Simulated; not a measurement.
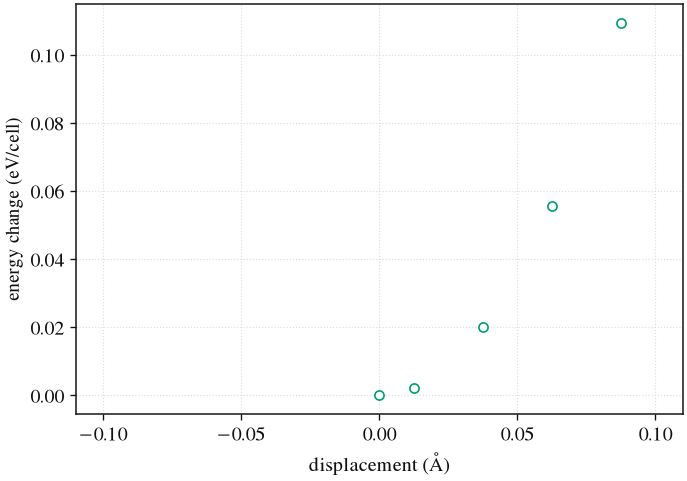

Plotted: energy change against displacement for NiGe, space group Pnma (No. 62).

Structure:
```
CELL_PARAMETERS angstrom
5.31079 0.00000 0.00000
0.00000 3.44002 0.00000
0.00000 0.00000 5.73926
ATOMIC_POSITIONS crystal
Ni 0.99299 0.75000 0.18887
Ni 0.00701 0.25000 0.81113
Ni 0.50701 0.25000 0.68887
Ni 0.49299 0.75000 0.31113
Ge 0.81164 0.75000 0.58840
Ge 0.18836 0.25000 0.41160
Ge 0.68836 0.25000 0.08840
Ge 0.31164 0.75000 0.91160
```

Calculation: all atoms of one element of a crystal moved along a line, all else fixed, by plane-wave density functional theory with PAW datasets, free energies less that of the undisturbed cell; scalar-relativistic. Level: PBEsol, no spin polarisation.

| setting | value |
| --- | --- |
| wave cutoff | 420 eV |
| k mesh | 8×12×8 |
| occupations | Gaussian |
| smearing width | 0.15 eV |
| k shift | (0, 0, 0) (mesh steps) |
| start | relaxed |
| moved element | Ni |
| direction | (1, 0, 0) (Cartesian unit vector) |

The points at displacement −0.075, −0.025, 0.05 and 0.1 follow from computed ones by symmetry.

The points at displacement −0.1000 Å, −0.0750 Å, −0.0500 Å, −0.0250 Å, 0.0250 Å, 0.0500 Å, 0.0750 Å and 0.1000 Å are left out of the plot. What values does the calculation give there?

| displacement (Å) | energy change (eV/cell) |
| --- | --- |
| −0.1000 | 0.1428 |
| −0.0750 | 0.0803 |
| −0.0500 | 0.0357 |
| −0.0250 | 0.0089 |
| 0.0250 | 0.0089 |
| 0.0500 | 0.0357 |
| 0.0750 | 0.0803 |
| 0.1000 | 0.1428 |

Keep in mind: no spin polarisation, a magnetic state may lie lower.

Time and hardware: 9 of the runs behind this (PBEsol single point; inputs of 8 atoms) took 20 to 78 s of wall time each (median 21 s), on 2 threads of AMD EPYC 9R45 (Zen 5) or Intel Xeon Platinum 8259CL (Skylake/Cascade Lake). Launch command: `dft run input.yaml --threads 2 --pin off --max-ram 5120MiB --backend cpu --events-out ev --progress --plain --runs-dir out`. The hosts were shared with other jobs. The program was a development build.
